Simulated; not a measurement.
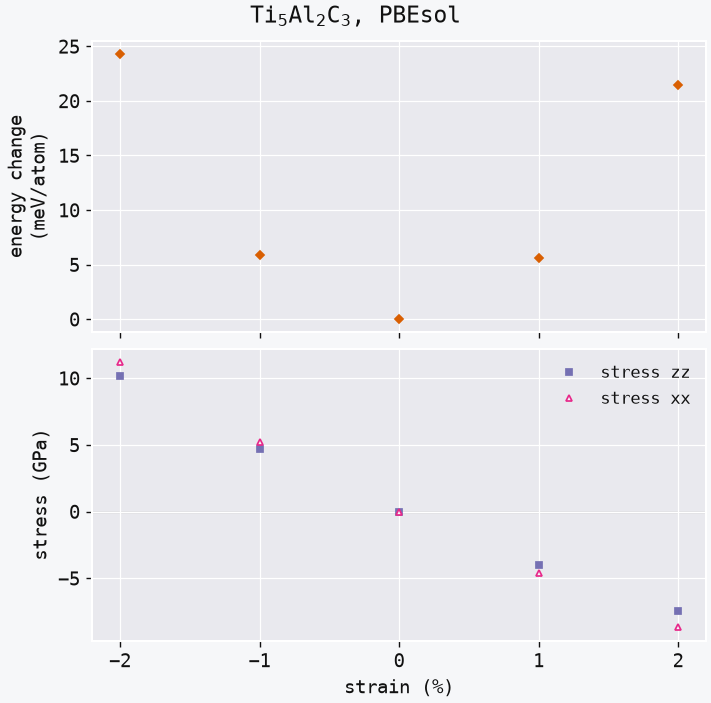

The plot gives the computed energy change, stress zz and stress xx against strain for Ti₅Al₂C₃, space group R-3m (No. 166).

Cell as given: a = 16.168 Å, b = 16.168 Å, c = 16.168 Å, α = 10.81°, β = 10.81°, γ = 10.81°; 10 atoms.

Calculation: energy, stress and cell of a relaxed crystal along a series of strains, atoms and what the cell freedom names relaxed within the symmetry; stress is positive in compression; plane waves with PAW datasets, Γ-centred k mesh; energies extrapolated to zero smearing. Level: PBEsol, no spin polarisation.

| setting | value |
| --- | --- |
| wave cutoff | 420 eV |
| k mesh | 12×12×12 |
| occupations | Gaussian |
| smearing width | 0.1 eV |
| strain kind | isotropic |
| cell freedom | cell held, all vectors scaled |

The stress yy equals the stress xx.

The numbers behind the figure:

| strain (%) | energy change (meV/atom) | stress zz (GPa) | stress xx (GPa) |
| --- | --- | --- | --- |
| −2 | 24.29 | 10.13 | 11.20 |
| −1 | 5.84 | 4.67 | 5.23 |
| 0 | 0.00 | −0.03 | −0.03 |
| 1 | 5.58 | −4.04 | −4.64 |
| 2 | 21.49 | −7.44 | −8.68 |

Wall times with 10 atoms in the input: PBEsol single point, 19 s; PBEsol relaxation (4 runs), 67 to 89 s each. They ran on 2 threads of Intel Xeon 6975P-C (Granite Rapids). The times give a sense of scale, and aren't a controlled comparison. The hosts were shared with other jobs. The program was a development build.
